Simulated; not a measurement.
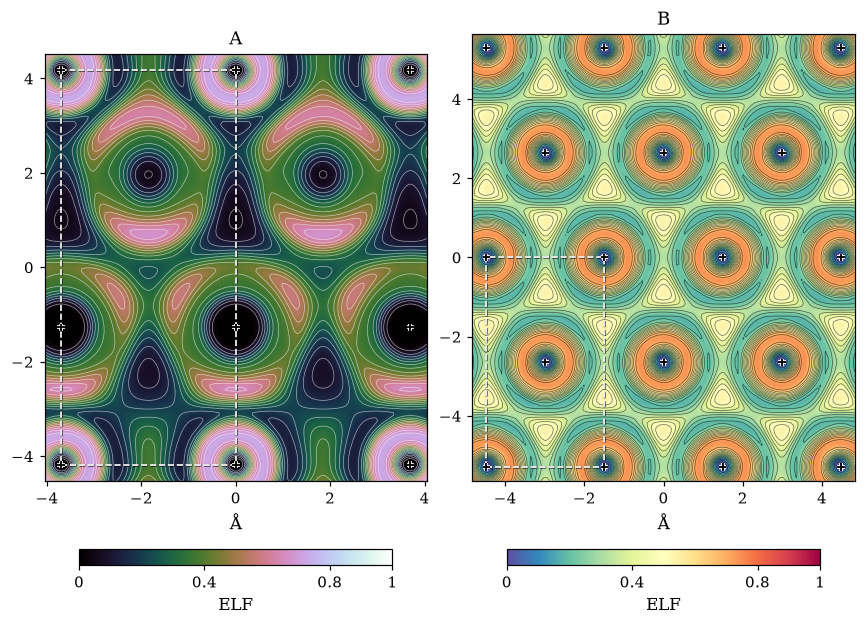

The electron localisation function of 2 systems, each on a plane through atoms (crosses mark nuclei in the plane).

The calculation used an electronic-structure code, DFT PBEsol, scalar-relativistic, plane waves, PAW.

System 1: Ta, the (011̄) plane of the conventional cell. Space group I4/mmm; changed on purpose from its base cell (strain +0.0375 x Voigt [0, 1, 0, 0, 0, 0], atoms carried along); computed pressure about −12 GPa in this cell; computed without spin polarisation.

```yaml
crystal:
  lattice:
    - [2.11000, 0.00000, 2.11000]
    - [2.11000, 0.00000, -2.11000]
    - [0.00000, 4.37825, 0.00000]
  atoms:
    - { symbol: Ta, position: [0.00000, 0.00000, 0.00000] }
    - { symbol: Ta, position: [0.50000, 0.50000, 0.50000] }
```

System 2: TaSb2, the (100) plane of the conventional cell. Space group C2/m; a cell that goes back to a database of computed crystals (as listed there, or changed since), not necessarily the ambient phase; computed pressure about −3 GPa in this cell.

```xyz
12
Lattice="10.2753 0.0000 0.0000 0.0000 3.6978 0.0000 -4.2457 0.0000 7.1993" Properties=species:S:1:pos:R:3 pbc="T T T"
Ta    0.1464    1.8489    5.8451
Ta    5.2840    0.0000    5.8451
Ta    0.7456    0.0000    1.3543
Ta    5.8833    1.8489    1.3543
Sb   -0.7418    0.0000    3.8522
Sb    4.3959    1.8489    3.8522
Sb    1.6338    1.8489    3.3471
Sb    6.7714    0.0000    3.3471
Sb    3.6878    0.0000    0.8032
Sb    8.8254    1.8489    0.8032
Sb   -2.7958    1.8489    6.3962
Sb    2.3419    0.0000    6.3962
```

> Which map belongs to which system?

Panel A is system 2, TaSb2: the plane holds Ta and Sb. Panel B is system 1, Ta: the plane holds Ta. Ta–Ta (2.98 Å): the ELF is about 0.30 at the midpoint.

Wall-clock times: PBEsol single point, 6.7 s on one thread of Intel Xeon Platinum 8488C (Sapphire Rapids); PBEsol relaxation (6 atoms), 27 s on 2 threads of AMD EPYC 9R45 (Zen 5). Launch command of the longer: `dft run input.yaml --threads 2 --pin off --max-ram 5120MiB --backend cpu --events-out ev --progress --plain --runs-dir out`. Each time covers all that its run computed. The hosts were shared with other jobs. The program was a development build.
